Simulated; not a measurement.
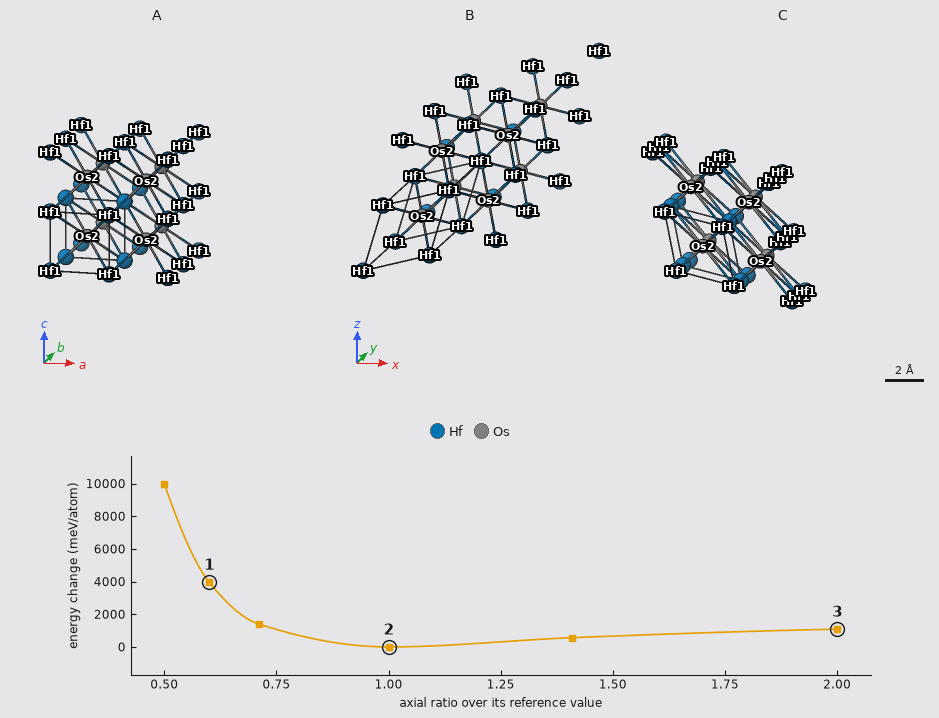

Energy scan for crystalline HfOs (Pm-3m), in which the ratio of the cell's length along [111] to its lengths across, counted as 1 for the reference, is changed at fixed volume (a trigonal path), with the atoms kept at their fractional coordinates. x, y and z are the Cartesian axes of the input. The frames are shuffled; the numbered points of the plot belong to them. A ball-and-stick model of the cell of the calculation, repeated 2 × 2 × 2 with one cell outlined, seen slightly off an axis.

All numbers below come from DFT LDA, scalar-relativistic, plane waves, PAW. Settings: plane-wave cutoff 420 eV; k-point mesh 16 × 16 × 16; occupations gaussian; smearing width 0.15 eV; no spin polarisation. Energies (free energies at the smearing named) are counted from the cell as listed in its source, which wasn't relaxed.

### Match the frames to the points.

Point 1 is frame C (the relative ratio 0.60, 3966 meV/atom); 2 is frame A (the relative ratio 1.00, 0 meV/atom); 3 is frame B (the relative ratio 2.00, 1089 meV/atom). The lowest computed point lies at the relative ratio 1.00 (0 meV/atom). The end points stand at 9977 meV/atom (0.50) and 1089 meV/atom (2.00). The unrelaxed reference is under a pressure of −8.4 GPa. The distortion takes the space group from Pm-3m to R-3m, except for Fm-3m at 2.00. At the relative ratio 2.00 the cell of the drawing goes a 3.239 → 3.636 Å, b 3.239 → 3.636 Å, c 3.239 → 3.636 Å, α 90.0° → 60.0°, β 90.0° → 60.0°, γ 90.0° → 60.0°.

Run times: 6 of the runs behind this (LDA single point; inputs of 2 atoms) took 6.7 to 24 s of wall time each (median 20 s), on one thread (processor not recorded). The program was a development build.
